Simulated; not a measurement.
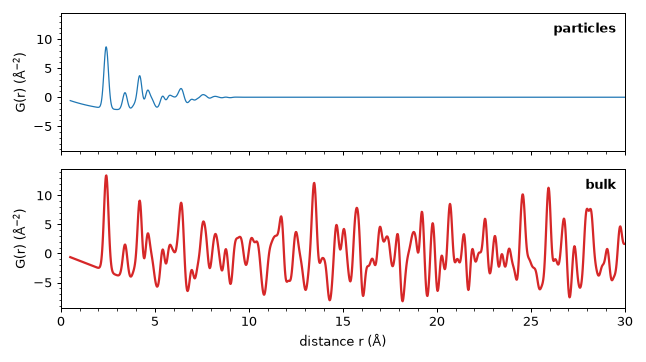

The curve is a calculated X-ray PDF: distances of the static structure, each pair weighted by the product of the atomic numbers (X-ray weights at Q = 0), broadened by Gaussians with σ = 0.12 Å, for spherical particles of Co with the bulk structure: the bulk G(r) is multiplied by the envelope of a sphere of diameter D, 1 − 3r/2D + r³/2D³, with no surface relaxation. The number density is 0.0999 atoms per Å³. Basis of the simulation: the geometry relaxed with DFT, LDA (PW92), plane waves (420 eV) with PAW, scalar-relativistic.

Estimate the particle diameter.

Answer. About 10 Å (1.0 nm): the signal is half of the bulk amplitude at r ≈ 3.5 Å and vanishes at r = D, fading from view somewhat earlier.

Roughly how many atoms does one particle hold?

Answer. About 52 (number density 0.0999 Å⁻³ times πD³/6).

Timing: a run of the calculation behind this (2 atoms in its input) took 58 s on 4 threads (processor not recorded). The program was a development build.
